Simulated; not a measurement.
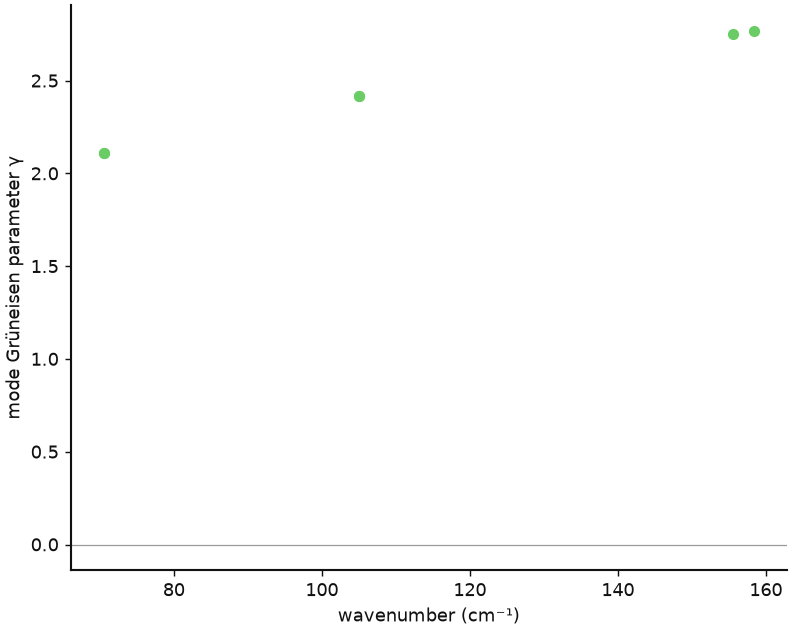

The picture above shows the mode Grüneisen parameters against frequency for Ag, space group Fm-3m (No. 225).

The given structure:
```
CELL_PARAMETERS angstrom
0.00000 2.07417 2.07417
2.07417 0.00000 2.07417
2.07417 2.07417 0.00000
ATOMIC_POSITIONS crystal
Ag 0.00000 0.00000 0.00000
```

Computed with an electronic-structure code: mode Grüneisen parameters, minus d ln(frequency) over d ln(volume), from cells at 0.98 and 1.02 times the rest volume with shape and atoms relaxed, modes matched by rank; plane waves with PAW datasets, Γ-centred k mesh. Level: PBE, no spin polarisation.

```csv
setting,value
wave cutoff,420 eV
k mesh,20×20×20
occupations,Fermi–Dirac
smearing width,0.15 eV
phonon method,linear response
q mesh,2×2×2
```

### What range do the mode Grüneisen parameters cover, and does any mode soften under pressure?

They run from 2.11 to 2.77; none is negative, so every mode shown stiffens under compression.

Caveats: metal sensitive to the k mesh.

Time and hardware: 6 timed runs behind this took 1.8 to 78 s of wall time each (median 40 s), on one thread of Intel Xeon Platinum 8488C (Sapphire Rapids). The hosts were shared with other jobs. The program was a development build.
